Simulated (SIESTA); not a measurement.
## Energy of HfO$_{2}$ along an even scaling of the cell

System: HfO$_{2}$ (12 atoms in the cell).
Method: Kohn-Sham DFT of a periodic cell, LDA, PseudoDojo 0.4 standard, converted to PSML, no spin polarisation (SIESTA 5.4.2).

The 7 runs differ only in the geometry, by an even scaling of the cell at fixed fractional positions. The structure derives from an entry of the Crystallography Open Database.

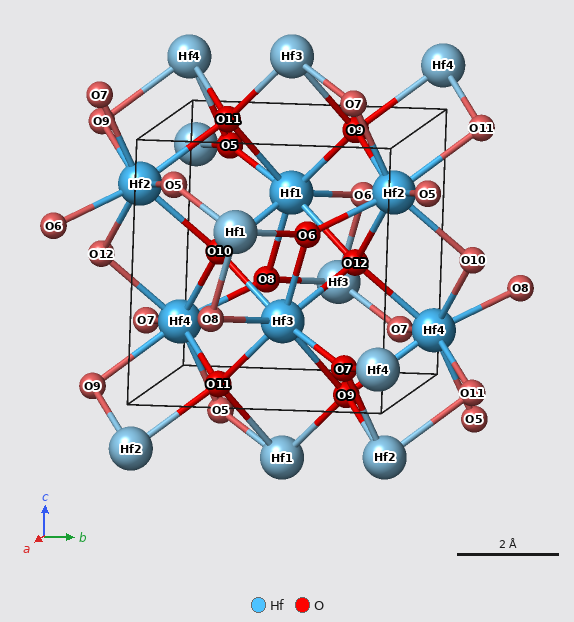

Figure 1. The structure of run 4 (ball-and-stick view of the cell of the calculation, seen slightly off an axis; neighbours outside the cell are drawn fainter; atoms are numbered from 1 in the order of the input). An atom can appear more than once, as a periodic image.

### Input of run 4
```
SystemName                      HfO2
SystemLabel                     HfO2
NumberOfSpecies                 2
NumberOfAtoms                   12
%block ChemicalSpeciesLabel
  1  72 Hf
  2   8 O
%endblock ChemicalSpeciesLabel

LatticeConstant                 1.0 Ang
%block LatticeVectors
     5.1180000000     0.0000000000     0.0000000000
     0.0000000000     5.1857000000     0.0000000000
    -0.8586630598     0.0000000000     5.2138671406
%endblock LatticeVectors
AtomicCoordinatesFormat         Fractional
%block AtomicCoordinatesAndAtomicSpecies
     0.2755000000     0.4603000000     0.7080000000  1  Hf
     0.7245000000     0.9603000000     0.7920000000  1  Hf
     0.7245000000     0.5397000000     0.2920000000  1  Hf
     0.2755000000     0.0397000000     0.2080000000  1  Hf
     0.0742000000     0.1684000000     0.8467000000  2  O
     0.9258000000     0.6684000000     0.6533000000  2  O
     0.9258000000     0.8316000000     0.1533000000  2  O
     0.0742000000     0.3316000000     0.3467000000  2  O
     0.4487000000     0.7419000000     0.9801000000  2  O
     0.5513000000     0.2419000000     0.5199000000  2  O
     0.5513000000     0.2581000000     0.0199000000  2  O
     0.4487000000     0.7581000000     0.4801000000  2  O
%endblock AtomicCoordinatesAndAtomicSpecies

%block kgrid.MonkhorstPack
    4   0   0  0.0
    0   4   0  0.0
    0   0   4  0.0
%endblock kgrid.MonkhorstPack
XC.Functional                   LDA
XC.Authors                      PW92
PAO.BasisSize                   DZP
PAO.EnergyShift                 0.003 Ry
Mesh.Cutoff                     800 Ry
OccupationFunction              FD
ElectronicTemperature           0.05 eV
MaxSCFIterations                120
SCF.MustConverge                false
SCF.Mixer.Method                Pulay
SCF.Mixer.Weight                0.25
SCF.Mixer.History               8
SCF.DM.Tolerance                5.0e-05
SCF.H.Tolerance                 1.0e-03 eV
WriteForces                     true
Charge.Mulliken                 end
%block PAO.Basis
  Hf 5
  n=5 0 2
    3.241 0.000
  n=6 0 2
    8.098 0.000
  n=5 1 2
    3.929 0.000
  n=6 1 1
    8.098
  n=5 2 2
    7.811 0.000
%endblock PAO.Basis
```

Command:
```bash
siesta < HfO2.fdf > HfO2.out 2>&1
```

Lattice vectors (Å) and fractional positions of run 4:
```
   5.118000    0.000000    0.000000
   0.000000    5.185700    0.000000
  -0.858663    0.000000    5.213867
Hf  0.275500  0.460300  0.708000
Hf  0.724500  0.960300  0.792000
Hf  0.724500  0.539700  0.292000
Hf  0.275500  0.039700  0.208000
O   0.074200  0.168400  0.846700
O   0.925800  0.668400  0.653300
O   0.925800  0.831600  0.153300
O   0.074200  0.331600  0.346700
O   0.448700  0.741900  0.980100
O   0.551300  0.241900  0.519900
O   0.551300  0.258100  0.019900
O   0.448700  0.758100  0.480100
```

Run 5 differs from it as follows:
```diff
-     5.1180000000     0.0000000000     0.0000000000
-     0.0000000000     5.1857000000     0.0000000000
-    -0.8586630598     0.0000000000     5.2138671406
+     5.1518950275     0.0000000000     0.0000000000
+     0.0000000000     5.2200433850     0.0000000000
+    -0.8643497359     0.0000000000     5.2483970684
```

### Results, with one run withheld

| run | volume per atom (Å³) | free energy per atom, from the lowest run given (meV) | pressure (GPa) | gap on the mesh (eV) |
| --- | --- | --- | --- | --- |
| 1 | 10.840 | 12.55 | 10.48 | 3.99 |
| 2 | 11.070 | 2.04 | 4.26 | 3.92 |
| 3 | 11.301 | 0.00 | −1.30 | 3.85 |
| 4 | 11.532 | 5.57 | −6.31 | 3.79 |
| 5 | 11.762 | ? | ? | ? |
| 6 | 11.993 | 36.49 | −14.83 | 3.66 |
| 7 | 12.223 | 60.50 | −18.45 | 3.60 |

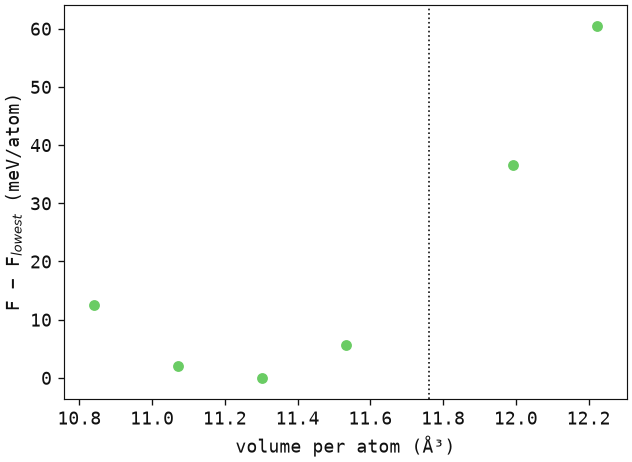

Figure 2. Free energy per atom of the runs given; the dotted line marks run 5.

Estimate the energy of run 5 from the others.

A cubic polynomial in V^(−2/3) (the Birch–Murnaghan form), fitted to the 6 runs given, misses them by at most 0.01 meV per atom. With x = V^(−2/3) − 0.19655 Å⁻², it reads F = 3.5563 − 2821.2 x + 5.2331e+05 x² + 2.9257e+05 x³ (meV per atom). At run 5 it gives 17.93 meV per atom, and the run itself gives 17.97. The slope of the fit gives a pressure −dF/dV of −10.82 GPa there, and the run prints −10.81 GPa. The fit has its minimum at 11.244 Å³ per atom, where V d²F/dV² gives 264 GPa. Cell shape and fractional positions are held, so this is the stiffness under even scaling; the relaxed bulk modulus wasn't computed. The gap on the mesh goes, without turning, from 3.99 eV in run 1 to 3.60 eV in run 7; run 5 has 3.72 eV. These are gaps of this functional on this mesh, which can miss the band edges; they aren't the measured gap.

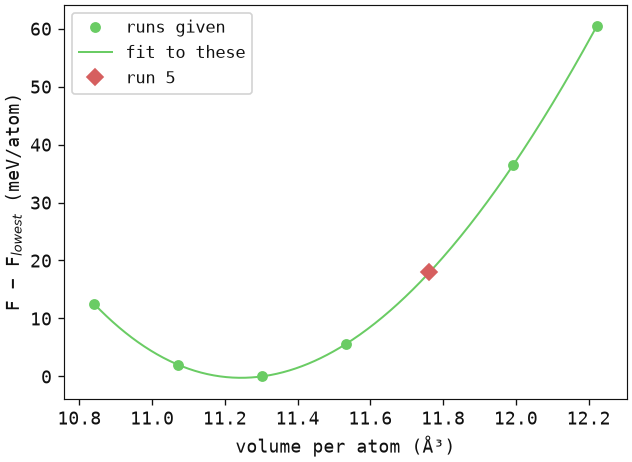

Figure 3. The fit and the withheld run.

### Some lines of the output (run 5)
```
[...]
outcell: Cell volume (Ang**3)        :    141.1457
stepf: Fermi-Dirac step function
siesta: Etot    =     -9729.880601
siesta: FreeEng =     -9729.880601
        iscf     Eharris(eV)        E_KS(eV)     FreeEng(eV)     dDmax    Ef(eV) dHmax(eV)
siesta: E_KS(eV) =            -9759.9878
siesta: E_KS - E_eggbox =     -9759.9878
siesta: Etot    =     -9759.987757
siesta: FreeEng =     -9759.987757
siesta:         Fermi =      -5.092589
siesta: Cell volume =        141.145749 Ang**3
    Orbital volume contribution        =           8.336090 eV
```

Notes: Points of doubt noted for this run: mulliken charges of long orbitals. Spin–orbit coupling is left out, which matters for Hf. With a small basis of atomic orbitals these values can differ much from converged plane-wave results.

Cost: 7 timed runs behind this (LDA single point; inputs of 12 atoms) needed 2.6 to 3.1 min of wall time each (median 2.8 min), on one thread of Intel Xeon 6975P-C (Granite Rapids). Launch command of the longest: `siesta HfO2.fdf > HfO2.out 2>&1`. The hosts were shared with other jobs, which can slow a run.
